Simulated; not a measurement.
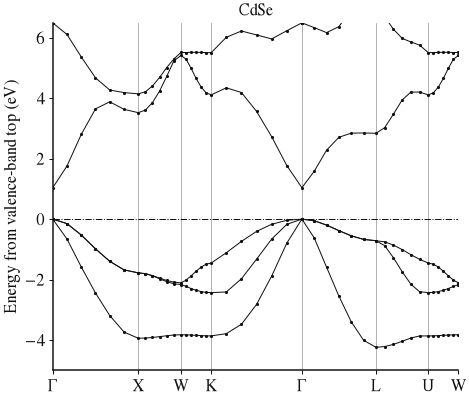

Describe the figure.

Band structure of zincblende CdSe, space group F-43m (No. 216), 2 atoms in the primitive cell (cubic a = 6.141 Å). Method: r2SCAN, all-electron LAPW, collinear spin, ferromagnetic start that ends with little or no moment, no spin-orbit coupling, 8×8×8 k mesh in the self-consistent step, Gaussian smearing of 0.1 eV. Energies are counted from the top of the valence band. The path runs straight from each named point to the next. The path has few k points, so lines between them are rough.

A semiconductor. The gap along this path is 1.04 eV and direct: both edges lie at Γ. Three bands meet at the valence-band top at Γ: it is triply degenerate (spin aside). The top valence band spans 2.1 eV and the lowest conduction band 4.4 eV. The direct gaps are 7.52 eV at W, 5.56 eV at U and 5.30 eV at X.

Spin-orbit coupling is left out, which matters for Se. LDA, GGA and most meta-GGA functionals understate gaps. The usual form of CdSe is wurtzite, though both occur.

Cost: the run behind this (2 atoms in its input) needed 1.8 min on one thread of Arm Neoverse V1, with a peak memory of 0.57 GiB. The command was `dft run input.yaml --threads 1 --pin off --max-ram 2560MiB --backend cpu --events-out ev --progress --plain --runs-dir out`. The host was shared, so the time is rough. The program was a development build.
